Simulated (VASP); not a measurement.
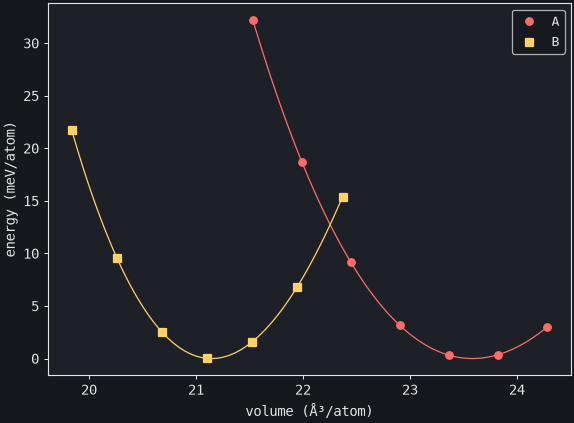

The figure compares two calculations of the energy against volume, each curve from its own zero. The first is for CaGa₂, space group P6/mmm (No. 191).

The cell holds 3 atoms.

Calculation (VASP 6.6.1): plane-wave DFT, no spin polarisation; energies at scaled volumes of the given cell, shape and fractions fixed, counted from the fit's minimum, third-order Birch-Murnaghan fit. Level: PBE.

```json
{"setting": "k mesh", "value": "7×7×6"}
{"setting": "occupations", "value": "Fermi–Dirac"}
{"setting": "smearing width", "value": "0.05 eV"}
{"setting": "potentials", "value": "VASP PAW PBE potentials, recommended"}
{"setting": "wave cutoff", "value": "520 eV"}
```

In the second, Ca is replaced by Y on all its sites, which gives YGa₂ in the same structure. The second calculation uses k mesh 7×7×7.

Which of A and B is the second calculation, and what did the change do?

Answer. B. The equilibrium volume falls from 23.59 to 21.14 Å³/atom (−10 %) and the bulk modulus rises from 49.0 to 76.9 GPa (+57 %).

For both, limits of the calculation: the atomic fractions, and in a volume scan the shape, are frozen while scaling, which makes layered, chain and framework solids too stiff.

V0 and the bulk modulus come from third-order Birch–Murnaghan fits.

Wall times with 3 atoms in the input: PBE single point (2 runs), 46 to 58 s each; PBE equation of state (14 runs), 31 s to 7.6 min each. They ran on one MPI rank of Intel Xeon Platinum 8375C (Ice Lake) or Intel Xeon Platinum 8559C (Emerald Rapids). Launch command: `mpirun -np 1 vasp_std > vasp.out`. The times give a sense of scale, and aren't a controlled comparison. The hosts were shared, so the times are rough.
